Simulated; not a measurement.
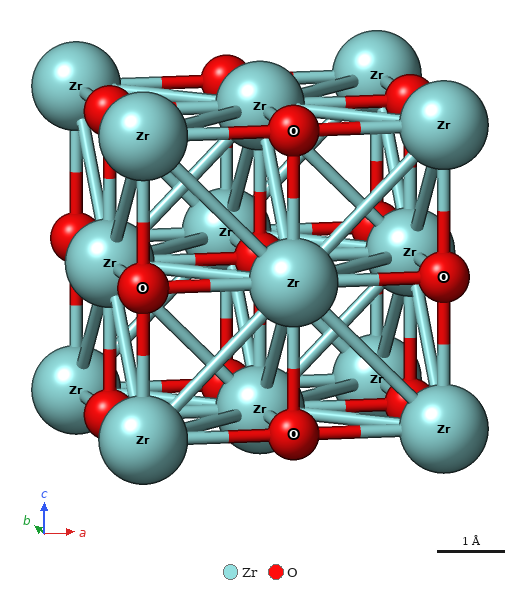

This is a symmetric starting cell of ZrO. A ball-and-stick model of the conventional cell (4 times the calculation's cell), seen slightly off an axis. Lengths and directions refer to the drawn axes.

The calculation used DFT PBE, scalar-relativistic, plane waves, PAW. Settings: plane-wave cutoff 420 eV; k-point mesh 16 × 16 × 16; occupations gaussian; smearing width 0.1 eV; no spin polarisation.

The variant: All lengths are scaled by −2.2 % (volume −6.3 %), the atoms keeping their fractional coordinates. No relaxation follows. The starting cell wasn't computed here and needn't be at equilibrium, so the pressure needn't be due to the change alone.

> What is the effect?

The pressure is 10.9 GPa (not all of it need come from the change, since the unchanged cell can be under pressure at this level too). All forces vanish by symmetry. Among the bonded contacts that change: Zr–Zr 3.267 → 3.196 Å, O–Zr 2.310 → 2.260 Å. The space group stays Fm-3m (No. 225).

Drawn alike, the variant:

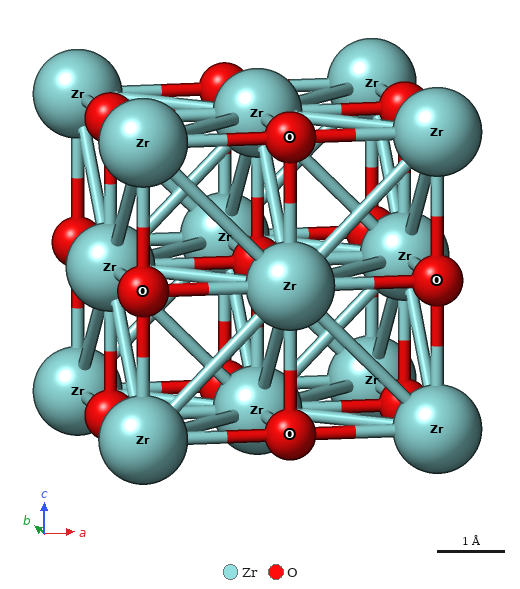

Run time: the PBE single point behind this (2 atoms in its input) took 7 s of wall time on one thread (processor not recorded). Launch command: `dft run input.yaml --threads 1 --pin off --max-ram 1331MiB --backend cpu --events-out ev --progress --plain --runs-dir out`. The program was a development build.
